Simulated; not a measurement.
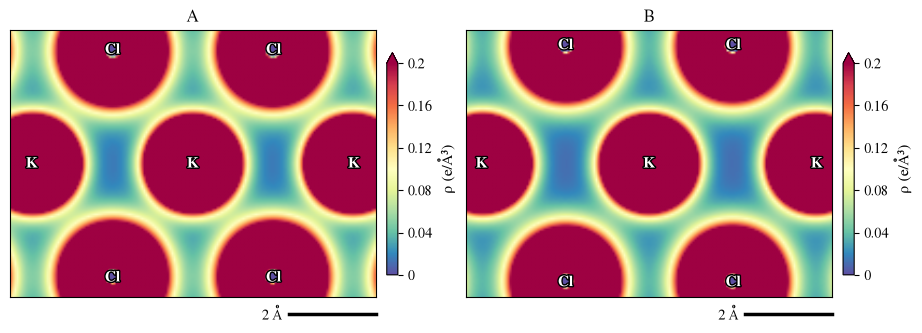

KCl. The valence charge density (pseudo) of two cells that differ in size, on the (101̄) plane of each (indices in the axes of the calculation cell), at one length scale and on one colour scale; one has 25.2 and the other 28.4 Å³ an atom.

Computed with DFT r2SCAN, scalar-relativistic, plane waves, PAW.

The density is the valence pseudo-density of a PAW calculation; it isn't the true density close to the nuclei.

Which panel shows the smaller cell, and what does the compression change?

Panel A is the smaller cell, by 11 % in volume. From the larger cell to the smaller, the shortest K–Cl contact goes from 3.33 to 3.20 Å, and the density at its midpoint from 0.06 to 0.08 e/Å³; the pressure goes from −1.1 to 1.7 GPa; the Kohn–Sham gap goes from 5.5 eV to 6.1 eV.

Run times: of two timed runs behind this (r2SCAN single point; inputs of 2 atoms), the shorter needed 5.3 s of wall time and the longer 5.9 s, on one thread of Arm Neoverse N1. The hosts were shared, and the program was a development build.
